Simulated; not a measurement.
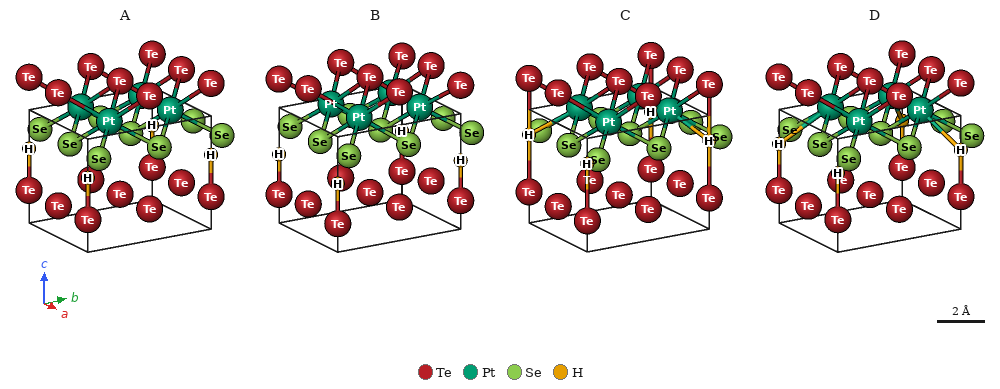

4 geometries from one relaxation of a crystal of Te₄HPt₄Se₄ (set up in P3m1) (coarse preliminary run), in shuffled order. The picture is a ball-and-stick view of the cell of the calculation, seen slightly off an axis.

Case: 1 H put on empty site 1 of 4 host cells, relaxed.

These are results of an electronic-structure code, DFT PBE+D3(BJ), scalar-relativistic, plane waves, PAW, not measurements. Set-up: plane-wave cutoff 420 eV; k-point mesh 3 × 3 × 4; occupations gaussian; smearing width 0.1 eV; no spin polarisation; cell and atoms relaxed; force threshold 0.0325 eV/Å; at most 70 steps.

Order the frames from highest to lowest energy.

C, D, A, B. They are steps 0, 2, 3, 8, at +0.740 eV per cell of the calculation, +0.353 eV per cell of the calculation, +0.175 eV per cell of the calculation relative to the last. Over 7 accepted moves (8 points after the start) the energy falls by 0.740 eV per cell of the calculation. Largest force component: 0.7 eV/Å at the start, 0.023 eV/Å at the end. Pressure: 1.31 GPa at the start and 0.07 GPa at the end. At 1 point the geometry stayed and the basis and grid were re-selected for the new cell (energy shift of 2.2 meV per cell of the calculation at most each time). The H atom moves most relative to the cell: 0.91 Å along −c. Largest moves by element: H 0.91 Å, Pt 0.13 Å, Te 0.13 Å, Se 0.13 Å. The volume changes by +3.1 %, with a = b 7.848 → 7.908 Å (+0.8 %), c 4.913 → 4.991 Å (+1.6 %). Near-neighbour distances that change, for instance: H–Te 2.435 → 3.255 Å, H–Te 2.479 → 1.736 Å, H–Pt 2.495 → 3.107 Å, Pt–Se 2.588 → 2.646 Å. Bond angles that change, for instance: Pt–Te–Pt 95.2° → 100.7°, Te–Pt–Se 83.1° → 79.9°, Te–Pt–Se 177.4° → 179.6°. The space group stays P3m1 (No. 156).

Run time: the PBE+D3(BJ) cell relaxation behind this (13 atoms in its input) took 93 s on 2 threads of AMD EPYC 9R14 (Zen 4), with a peak memory of 0.91 GiB. Launch command: `dft run input.yaml --threads 2 --pin off --max-ram 5120MiB --backend cpu --events-out ev --progress --plain --runs-dir out`. The machine was shared with other jobs. The program was a development build.
